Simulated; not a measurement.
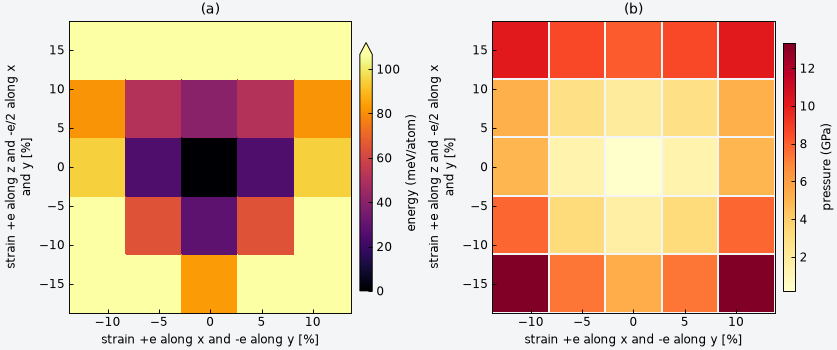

Ni (Fm-3m, No. 225; 1 atom in the cell). The energy is mapped over two homogeneous strains (x, y and z along the cube axes). The first coordinate is: strain +e along x and -e along y; the second: strain +e along z and -e/2 along x and y. Nothing is relaxed (symmetry fixes all fractional coordinates). The grid has 5 × 5 points; 15 points were computed and 10 follow by symmetry. Points are written as (first, second). Energies: meV/atom, counted from the lowest grid point. The electronic state followed may not be the lowest one. Method: DFT PBE, scalar-relativistic, plane waves, PAW. Settings: cutoff 520 eV, k-mesh 22×22×22, gaussian smearing 0.15 eV, spin-polarised.

Panel (a) is the energy and panel (b) the computed pressure on the same grid.

In the figure: one coloured cell a grid point, one colour for all values above the top of the scale.

How does the pressure vary over the map, and what is it at the lowest grid point?

It runs from 0.2 GPa at (0.0 %, 0.0 %) to 13.4 GPa at (−11.0 %, −15.0 %). At the lowest grid point, (0.0 %, 0.0 %), it is 0.2 GPa.

PAW datasets: the set soft_1.

The run behind this took 23 min on one thread of Arm Neoverse N1. Launch command: `dft run input.yaml --threads 1 --pin off --max-ram 2048MiB --backend cpu --events-out ev --progress --plain --runs-dir out`. The host was shared, and the program was a development build.
